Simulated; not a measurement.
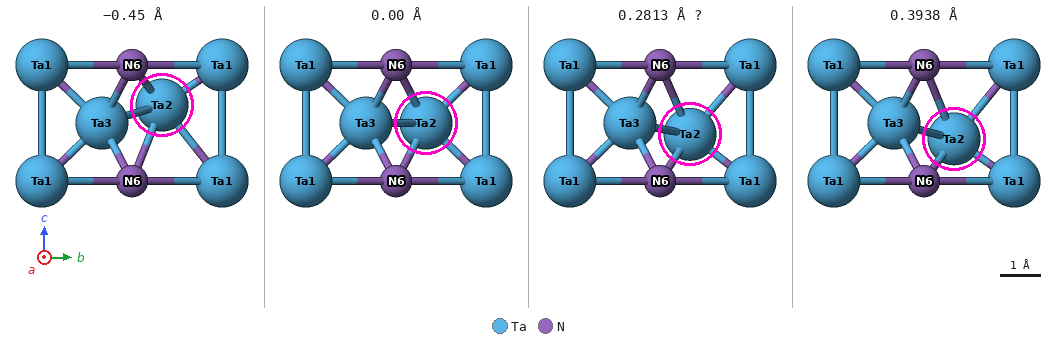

A scan of solid TaN (P6/mmm): a Ta atom (one in each cell of 6 atoms) is moved towards the nearest copy of atom 2 (Ta) at 2.904 Å, all else fixed. Style: ball-and-stick. Shown: the cell of the calculation, along the a axis. The ringed atoms are those of the scanned coordinate.

Computed with DFT PBEsol, scalar-relativistic, plane waves, PAW. Set-up: plane-wave cutoff 420 eV; k-point mesh 12 × 12 × 16; occupations gaussian; smearing width 0.15 eV; no spin polarisation. Energies (free energies at the smearing named) are counted from the relaxed crystal.

| displacement (Å) | ΔE (eV/cell) |
| --- | --- |
| −0.4500 | 2.31 |
| −0.2250 | 0.55 |
| 0.0000 | 0.00 |
| 0.1125 | 0.14 |
| 0.2813 | ? |
| 0.3375 | 1.26 |
| 0.3938 | 1.74 |

> Estimate the missing energy from the other rows, and compare with the calculation.

A straight line between the two neighbours gives 0.98 eV/cell. A cubic through the four nearest rows (0.0000, 0.1125, 0.3375, 0.3938) gives, with Lagrange weights, (−0.0714)(0.00) + (0.2498)(0.14) + (1.2495)(1.26) + (−0.4279)(1.74) = 0.86 eV/cell. The calculation gives 0.86 eV/cell, so the cubic is right to the digits shown and the straight line 0.12 eV/cell too high, as the curve bends upwards here.

The whole profile:

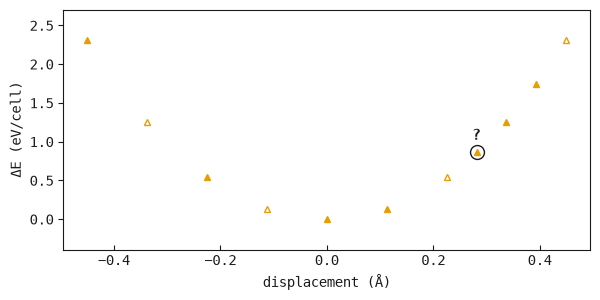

Timing: 7 of the runs behind this (PBEsol single point; inputs of 6 atoms) took 18 to 41 s of wall time each (median 38 s), on 1 to 2 threads of Arm Neoverse V2 or Intel Xeon at 2.5 GHz (Skylake/Cascade Lake). Launch command of the longest: `dft run input.yaml --threads 1 --pin off --max-ram 2560MiB --backend cpu --events-out ev --progress --plain --runs-dir out`. The hosts were shared, and the program was a development build.
